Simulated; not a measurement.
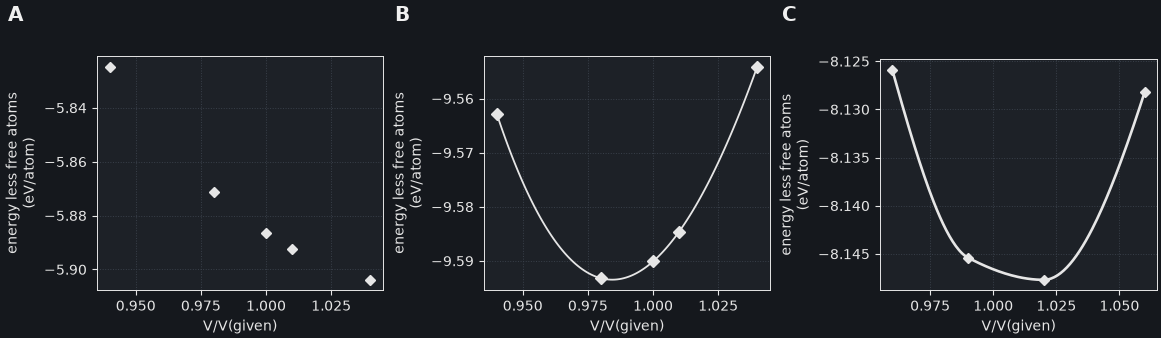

Each panel shows the energy less free atoms against V/V(given) for one of these solids: MoS₂, R3m (No. 160), 17.7 Å³/atom; NaTiS₂, R-3m (No. 166), 17.9 Å³/atom; PIr₂, Fm-3m (No. 225), 14.1 Å³/atom.

Computed with an electronic-structure code: periodic Kohn-Sham DFT of a crystal at fixed atoms, scaled to the stated factor times the given cell; pressure positive in compression, energy less spherical unpolarised free atoms. Level: LDA.

**Match the panels to the solids.**

A is NaTiS₂ (energy less free atoms from −5.9038 eV/atom to −5.8247 eV/atom); B is PIr₂ (energy less free atoms from −9.5932 eV/atom to −9.5541 eV/atom, V0 13.91 Å³/atom, B0 317 GPa); C is MoS₂ (energy less free atoms from −8.1477 eV/atom to −8.1259 eV/atom).

For MoS₂, limits of the calculation: the atomic fractions, and in a volume scan the shape, are frozen while scaling, which makes layered, chain and framework solids too stiff.

For NaTiS₂, limits of the calculation: the volumes run don't bracket the minimum of the energy, so any equilibrium value is extrapolated; the atomic fractions, and in a volume scan the shape, are frozen while scaling, which makes layered, chain and framework solids too stiff.

For PIr₂, limits of the calculation: no spin-orbit coupling on heavy atoms.

Time and hardware: 14 timed runs behind this (inputs of 3 to 4 atoms) took 44 s to 3.2 min of wall time each (median 1.8 min), on one thread of various AMD EPYC, Arm Neoverse and Intel Xeon processors. Launch command: `dft run input.yaml --threads 1 --pin off --max-ram 4096MiB --backend cpu --events-out ev --progress --plain --runs-dir out`. The hosts were shared, and the program was a development build.
